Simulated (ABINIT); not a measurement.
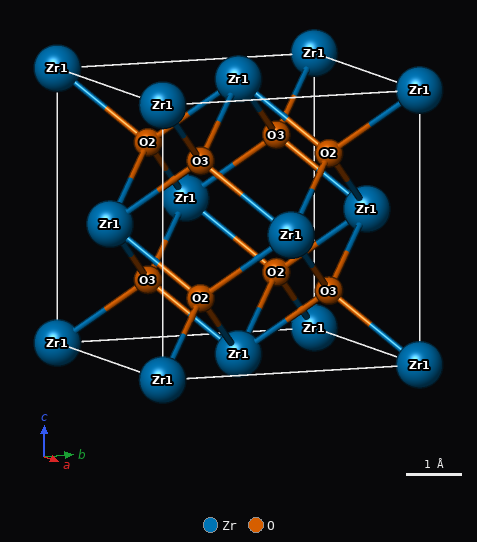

The structure as given in the input (ball-and-stick view of the cell 4 times as large as that of the calculation, set on its symmetry axes, seen slightly off an axis; atoms are numbered from 1 in the order of the input). An atom can appear more than once, as a periodic image. Near neighbours in the periodic cell (some may lie outside the picture): Zr has 8 O at 2.20 Å; O has 4 Zr at 2.20 Å.

ZrO2: single-point calculation

The run: single-point calculation of ZrO2 (Fm-3m, 3 atoms in the cell). Method and program: Kohn-Sham DFT of a periodic cell, r2SCAN, PseudoDojo NC SR PBE v0.4.1 standard, no spin polarisation (ABINIT 10.8.3).

The structure derives from a Materials Project entry.

**What the program printed**
```
.Version 10.8.3 of ABINIT
 Symmetries : space group Fm -3 m (#225); Bravais cF (face-center cubic)
================================================================================
 Values of the parameters that define the memory need of the present run
     intxc =       0    ionmov =       0      iscf =       7    lmnmax =       6
     lnmax =       6     mgfft =      72  mpssoang =       3    mqgrid =    3001
     natom =       3  nloc_mem =       1    nspden =       1   nspinor =       1
    nsppol =       1      nsym =      48    n1xccc =    2501    ntypat =       2
    occopt =       3   xclevel =       2
       mpw =        3780          nfft =      373248          nkpt =          35
================================================================================
================================================================================

--------------------------------------------------------------------------------
------------- Echo of variables that govern the present computation ------------
--------------------------------------------------------------------------------
 -outvars: echo values of preprocessed input variables --------
            acell      6.8016465299E+00  6.8016465299E+00  6.8016465299E+00 Bohr
              amu      9.12240000E+01  1.59994000E+01
        boxcutmin      3.00000000E+00
             ecut      5.00000000E+01 Hartree
           enunit           2
              ixc     -497498
         kptrlatt        9    0    0      0    9    0      0    0    9
          kptrlen      6.12148188E+01
            natom           3
            nband          16
   nc_xccc_gspace           1
            ngfft          72      72      72
             nkpt          35
            nstep         100
             nsym          48
           ntypat           2
           occopt           3
        prtebands           0
           prteig           0
          prtkden           1
           prtpot           1
         prtvclmb           1
           prtvha           1
            prtwf           0
            rprim      0.0000000000E+00  7.0710678120E-01  7.0710678120E-01
                       7.0710678120E-01  0.0000000000E+00  7.0710678120E-01
                       7.0710678120E-01  7.0710678120E-01  0.0000000000E+00
          spgroup         225
           tolvrs      1.00000000E-09
           tsmear      1.83746611E-03 Hartree
            typat      1  2  2
          usekden           1
           xangst      0.0000000000E+00  0.0000000000E+00  0.0000000000E+00
                       3.8176090588E+00  3.8176090588E+00  3.8176090588E+00
                       1.2725363529E+00  1.2725363529E+00  1.2725363529E+00
            xcart      0.0000000000E+00  0.0000000000E+00  0.0000000000E+00
                       7.2142355769E+00  7.2142355769E+00  7.2142355769E+00
                       2.4047451923E+00  2.4047451923E+00  2.4047451923E+00
             xred      0.0000000000E+00  0.0000000000E+00  0.0000000000E+00
                       7.5000000000E-01  7.5000000000E-01  7.5000000000E-01
                       2.5000000000E-01  2.5000000000E-01  2.5000000000E-01
            znucl       40.00000    8.00000

================================================================================

 chkinp: Checking input parameters for consistency.

================================================================================
== DATASET  1 ==================================================================

--- !DatasetInfo
iteration_state: {dtset: 1, }
dimensions: {natom: 3, nkpt: 35, mband: 16, nsppol: 1, nspinor: 1, nspden: 1, mpw: 3780, }
cutoff_energies: {ecut:  50.0, pawecutdg:  -1.0, }
electrons: {nelect:   2.40000000E+01, charge:   0.00000000E+00, occopt:   3.00000000E+00, tsmear:   1.83746611E-03, }
meta: {optdriver: 0, ionmov: 0, optcell: 0, iscf: 7, paral_kgb: 0, }
...

 Real(R)+Recip(G) space primitive vectors, cartesian coordinates (Bohr,Bohr^-1):
 R(1)=  0.0000000  4.8094904  4.8094904  G(1)= -0.1039611  0.1039611  0.1039611
 R(2)=  4.8094904  0.0000000  4.8094904  G(2)=  0.1039611 -0.1039611  0.1039611
 R(3)=  4.8094904  4.8094904  0.0000000  G(3)=  0.1039611  0.1039611 -0.1039611
 Unit cell volume ucvol=  2.2249855E+02 bohr^3
 Angles (23,13,12)=  6.00000000E+01  6.00000000E+01  6.00000000E+01 degrees

 getcut: wavevector=  0.0000  0.0000  0.0000  ngfft=  72  72  72
         ecut(hartree)=     50.000   => boxcut(ratio)=   3.32559

 getcut : COMMENT -
  Note that boxcut > 2.2 ; recall that boxcut=Gcut(box)/Gcut(sphere) = 2
  is sufficient for exact treatment of convolution.
  Such a large boxcut is a waste : you could raise ecut
  e.g. ecut=  138.244109 Hartrees makes boxcut=2

--- Pseudopotential description ------------------------------------------------
- pspini: atom type   1  psp file is ./Zr.upf
12 -101130 2 -1 1622                          pspcod,pspxc,lmax,lloc,mmax
     nproj     2     2     2

- pspini: atom type   2  psp file is ./O.upf
12 -101130 2 -1 936                           pspcod,pspxc,lmax,lloc,mmax
     nproj     2     2     1

   7.48551670E+02                                ecore*ucvol(ha*bohr**3)
--------------------------------------------------------------------------------

================================================================================

--- !BeginCycle
iteration_state: {dtset: 1, }
solver: {iscf: 7, nstep: 100, nline: 4, wfoptalg: 0, }
tolerances: {tolvrs: 1.00E-09, }
...

     iter   Etot(hartree)      deltaE(h)  residm     vres2
 ETOT  1  -84.337146421393    -8.434E+01 1.222E-01 7.404E+03
 ETOT  2  -83.997204257814     3.399E-01 4.947E-02 1.626E+04
 ETOT  3  -84.678122957578    -6.809E-01 1.178E-02 1.732E+02
 ETOT  4  -84.681259498815    -3.137E-03 3.044E-03 2.354E+01
 ETOT  5  -84.681799839416    -5.403E-04 1.354E-03 8.106E-01
 ETOT  6  -84.681829796059    -2.996E-05 8.899E-04 5.060E-02
 ETOT  7  -84.681831046023    -1.250E-06 4.904E-04 1.067E-03
 ETOT  8  -84.681831073262    -2.724E-08 5.559E-04 5.155E-05
 ETOT  9  -84.681831074250    -9.884E-10 5.398E-04 1.153E-06
 ETOT 10  -84.681831074272    -2.200E-11 2.974E-04 1.277E-07
 ETOT 11  -84.681831074268     4.178E-12 9.471E-04 4.797E-09
 ETOT 12  -84.681831074272    -4.064E-12 4.185E-04 1.359E-11

 At SCF step   12       vres2   =  1.36E-11 < tolvrs=  1.00E-09 =>converged.

Result for kinetic energy density :

--------------------------------------------------------------------------------
 Total kinetic energy density [Ha/Bohr^3]
)     Maximum=    1.0479E+01  at reduced coord.    0.7500    0.7500    0.7500
)     Minimum=    1.9095E-03  at reduced coord.    0.5000    0.5000    0.5000
   Integrated=    3.6470E+01
--------------------------------------------------------------------------------

 Cartesian components of stress tensor (hartree/bohr^3)
  sigma(1 1)=  3.57723677E-05  sigma(3 2)=  0.00000000E+00
  sigma(2 2)=  3.57723677E-05  sigma(3 1)=  0.00000000E+00
  sigma(3 3)=  3.57723677E-05  sigma(2 1)=  0.00000000E+00

--- !ResultsGS
iteration_state: {dtset: 1, }
comment   : Summary of ground state results
lattice_vectors:
- [  0.0000000,   4.8094904,   4.8094904, ]
- [  4.8094904,   0.0000000,   4.8094904, ]
- [  4.8094904,   4.8094904,   0.0000000, ]
lattice_lengths: [   6.80165,    6.80165,    6.80165, ]
lattice_angles: [ 60.000,  60.000,  60.000, ] # degrees, (23, 13, 12)
lattice_volume:   2.2249855E+02
convergence: {deltae: -4.064E-12, res2:  1.359E-11, residm:  4.185E-04, diffor: null, }
etotal    :  -8.46818311E+01
entropy   :   0.00000000E+00
fermie    :   3.56884003E-01
cartesian_stress_tensor: # hartree/bohr^3
- [  3.57723677E-05,   0.00000000E+00,   0.00000000E+00, ]
- [  0.00000000E+00,   3.57723677E-05,   0.00000000E+00, ]
- [  0.00000000E+00,   0.00000000E+00,   3.57723677E-05, ]
pressure_GPa:  -1.0525E+00
xred      :
- [  0.0000E+00,   0.0000E+00,   0.0000E+00, Zr]
- [  7.5000E-01,   7.5000E-01,   7.5000E-01,  O]
- [  2.5000E-01,   2.5000E-01,   2.5000E-01,  O]
cartesian_forces: # hartree/bohr
- [ -1.45797088E-31,  -1.45797088E-31,   1.45797088E-31, ]
- [ -2.55144904E-30,   1.38507234E-30,  -7.28985441E-32, ]
- [  2.69724613E-30,  -1.23927525E-30,  -7.28985441E-32, ]
force_length_stats: {min:   2.52527964E-31, max:   2.96921775E-30, mean:   2.04193910E-30, }
...

 Integrated electronic density in atomic spheres:
 ------------------------------------------------
 Atom  Sphere_radius  Integrated_density
    1        2.00000          8.20927179
    2        2.00000          6.36431807
    3        2.00000          6.36431807
================================================================================

 ----iterations are completed or convergence reached----

 Mean square residual over all n,k,spin=   16.575E-07; max=  41.849E-05
 reduced coordinates (array xred) for    3 atoms
       0.000000000000      0.000000000000      0.000000000000
       0.750000000000      0.750000000000      0.750000000000
       0.250000000000      0.250000000000      0.250000000000
 rms dE/dt=  7.3543E-30; max dE/dt=  1.2622E-29; dE/dt below (all hartree)
    1       0.000000000000      0.000000000000      0.000000000000
    2      -0.000000000000      0.000000000000      0.000000000000
    3       0.000000000000     -0.000000000000     -0.000000000000

 cartesian coordinates (angstrom) at end:
    1      0.00000000000000     0.00000000000000     0.00000000000000
    2      3.81760905880662     3.81760905880662     3.81760905880662
    3      1.27253635293554     1.27253635293554     1.27253635293554

 cartesian forces (hartree/bohr) at end:
    1     -0.00000000000000    -0.00000000000000     0.00000000000000
    2     -0.00000000000000     0.00000000000000    -0.00000000000000
    3      0.00000000000000    -0.00000000000000    -0.00000000000000
 frms,max,avg= 1.3869894E-30 2.6972461E-30   0.000E+00  0.000E+00  0.000E+00 h/b

 cartesian forces (eV/Angstrom) at end:
    1     -0.00000000000000    -0.00000000000000     0.00000000000000
    2     -0.00000000000000     0.00000000000000    -0.00000000000000
    3      0.00000000000000    -0.00000000000000    -0.00000000000000
 frms,max,avg= 7.1321862E-29 1.3869797E-28   0.000E+00  0.000E+00  0.000E+00 e/A
 length scales=  6.801646529902  6.801646529902  6.801646529902 bohr
              =  3.599276337800  3.599276337800  3.599276337800 angstroms
 Fermi (or HOMO) energy (hartree) =   0.35688   Average Vxc (hartree)=  -0.46862
 Eigenvalues (hartree) for nkpt=  35  k points:
 kpt#   1, nband= 16, wtk=  0.00137, kpt=  0.0000  0.0000  0.0000 (reduced coord)
  -1.52970   -0.68652   -0.68652   -0.68652   -0.42195   -0.33213    0.10201    0.10201
   0.10201    0.27776    0.27776    0.27776    0.43790    0.43790    0.55272    0.66133
      occupation numbers for kpt#   1
   2.00000    2.00000    2.00000    2.00000    2.00000    2.00000    2.00000    2.00000
   2.00000    2.00000    2.00000    2.00000    0.00000    0.00000    0.00000    0.00000
 prteigrs : prtvol=0 or 1, do not print more k-points.

 Fermi (or HOMO) energy (eV) =   9.71131   Average Vxc (eV)= -12.75193
 Eigenvalues (   eV  ) for nkpt=  35  k points:
 kpt#   1, nband= 16, wtk=  0.00137, kpt=  0.0000  0.0000  0.0000 (reduced coord)
 -41.62516  -18.68104  -18.68104  -18.68104  -11.48196   -9.03765    2.77576    2.77576
   2.77576    7.55829    7.55829    7.55829   11.91584   11.91584   15.04034   17.99580
 prteigrs : prtvol=0 or 1, do not print more k-points.

--- !EnergyTerms
iteration_state     : {dtset: 1, }
comment             : Components of total free energy in Hartree
kinetic             :  3.64695841806309E+01
hartree             :  1.35511881622098E+01
xc                  : -1.92891271551246E+01
Ewald energy        : -6.75616557651423E+01
psp_core            :  3.36429914860073E+00
local_psp           : -5.16581916806390E+01
non_local_psp       :  4.42072035192664E-01
internal            : -8.46818310742718E+01
'-kT*entropy'       :  1.87990621797807E-15
total_energy        : -8.46818310742718E+01
total_energy_eV     : -2.30431001337893E+03
band_energy         : -6.35828595987180E+00
...

 Cartesian components of stress tensor (hartree/bohr^3)
  sigma(1 1)=  3.57723677E-05  sigma(3 2)=  0.00000000E+00
  sigma(2 2)=  3.57723677E-05  sigma(3 1)=  0.00000000E+00
  sigma(3 3)=  3.57723677E-05  sigma(2 1)=  0.00000000E+00

-Cartesian components of stress tensor (GPa)         [Pressure= -1.0525E+00 GPa]
- sigma(1 1)=  1.05245940E+00  sigma(3 2)=  0.00000000E+00
- sigma(2 2)=  1.05245940E+00  sigma(3 1)=  0.00000000E+00
- sigma(3 3)=  1.05245940E+00  sigma(2 1)=  0.00000000E+00

== END DATASET(S) ==============================================================
================================================================================

 -outvars: echo values of variables after computation  --------
            acell      6.8016465299E+00  6.8016465299E+00  6.8016465299E+00 Bohr
           etotal     -8.4681831074E+01
            fcart     -1.4579708814E-31 -1.4579708814E-31  1.4579708814E-31
                      -2.5514490425E-30  1.3850723374E-30 -7.2898544072E-32
                       2.6972461306E-30 -1.2392752492E-30 -7.2898544072E-32
            rprim      0.0000000000E+00  7.0710678120E-01  7.0710678120E-01
                       7.0710678120E-01  0.0000000000E+00  7.0710678120E-01
                       7.0710678120E-01  7.0710678120E-01  0.0000000000E+00
           strten      3.5772367745E-05  3.5772367745E-05  3.5772367745E-05
                       0.0000000000E+00  0.0000000000E+00  0.0000000000E+00
           xangst      0.0000000000E+00  0.0000000000E+00  0.0000000000E+00
                       3.8176090588E+00  3.8176090588E+00  3.8176090588E+00
                       1.2725363529E+00  1.2725363529E+00  1.2725363529E+00
             xred      0.0000000000E+00  0.0000000000E+00  0.0000000000E+00
                       7.5000000000E-01  7.5000000000E-01  7.5000000000E-01
                       2.5000000000E-01  2.5000000000E-01  2.5000000000E-01
 Calculation completed.
```

This output came from the following input.

**Input file**
```
# Pseudopotentials
pp_dirpath "./"
pseudos "Zr.upf, O.upf"

# Structure
acell 3.5992763378 3.5992763378 3.5992763378 Angstrom
rprim
     0.0000000000     0.7071067812     0.7071067812
     0.7071067812     0.0000000000     0.7071067812
     0.7071067812     0.7071067812     0.0000000000
ntypat 2
znucl 40 8
natom 3
typat 1 2 2
xred
     0.0000000000     0.0000000000     0.0000000000
     0.7500000000     0.7500000000     0.7500000000
     0.2500000000     0.2500000000     0.2500000000

# Plane-wave basis
ecut 50.0

# k points
kptopt 1
ngkpt 9 9 9
nshiftk 1
shiftk 0.0 0.0 0.0

# Exchange and correlation
ixc -497498
usekden 1
nc_xccc_gspace 1
boxcutmin 3.0

# Bands and occupations
nband 16
occopt 3
tsmear 0.05 eV

# SCF cycle
nstep 100
tolvrs 1.0e-9

# Output
iomode 3
prtwf 0
prteig 0
prtebands 0
enunit 2
prtden 1
prtvha 1
prtvclmb 1
prtpot 1
```

Launch command:
```bash
mpirun --bind-to none -np 4 abinit run.abi > log 2>&1
```

**Key numbers**

```json
{"quantity": "outcome", "value": "converged"}
{"quantity": "space group (tolerance 0.01 Å)", "value": "Fm-3m (225)"}
{"quantity": "electrons treated", "value": "24"}
{"quantity": "free energy", "value": "−2304.3100 eV"}
{"quantity": "Fermi energy", "value": "9.711 eV"}
{"quantity": "gap on the k-point mesh", "value": "3.85 eV"}
{"quantity": "pressure", "value": "−1.05 GPa"}
{"quantity": "largest force (length of the vector)", "value": "under 0.001 eV/Å"}
{"quantity": "hardware", "value": "4 threads of Arm Neoverse V2, 24 GiB of memory available, shared host"}
{"quantity": "wall time", "value": "3.9 min (CPU time 16 min)"}
{"quantity": "peak memory", "value": "0.92 GiB"}
```

Points of doubt noted for this run: meta gga on model core; meta gga on norm conserving file of another functional.
